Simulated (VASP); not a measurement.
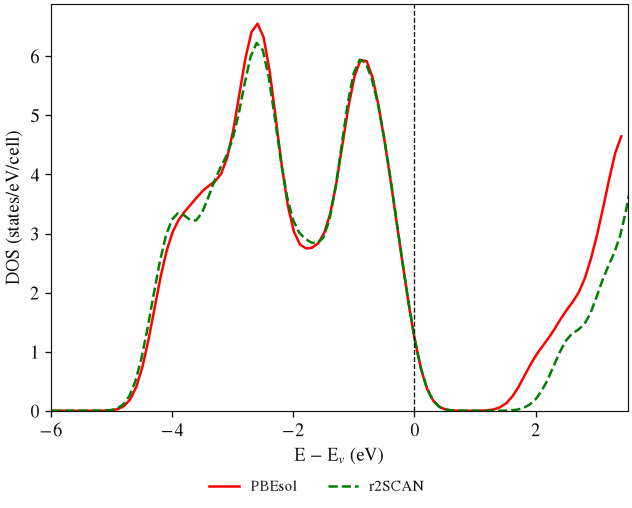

Total densities of states of cubic perovskite-type BaTiO₃, space group Pm-3m (No. 221), 5 atoms in the cell (cubic a = 4.006 Å), by two methods on the same cell. The DOS curves are built from the levels of the k mesh with Gaussians 0.55 eV wide, which also blur the band edges; ripples of that width can come from the mesh. Each is counted from its own valence-band top.

What changes from one method to the other?

PBEsol gives a gap of 1.70 eV and r2SCAN gives a gap of 2.13 eV.

Settings. PBEsol: VASP PAW PBE potentials, release 64 (Ba_sv, Ti_sv, O), no spin polarisation, no spin-orbit coupling, 10×10×10 k mesh, 800 eV cutoff, Gaussian smearing of 0.01 eV (VASP 6.6.1). r2SCAN: VASP PAW PBE potentials, release 64 (Ba_sv, Ti_sv, O), no spin polarisation, no spin-orbit coupling, 8×8×8 k mesh, 520 eV cutoff, Gaussian smearing of 0.02 eV (VASP).

Gaps are the smallest over all k points computed. The PAW data sets were made with another functional. LDA, GGA and most meta-GGA functionals understate gaps. BaTiO3 is cubic only at high temperature; at room temperature it is distorted.

Time and hardware: of two timed runs behind this (inputs of 5 atoms), the shorter took 3.1 min of wall time and the longer 75 min, on 1 to 2 MPI ranks of Intel Xeon 6975P-C (Granite Rapids) or Intel Xeon Platinum 8559C (Emerald Rapids). For example: r2SCAN band structure, 3.1 min on 2 MPI ranks. The hosts were shared with other jobs.
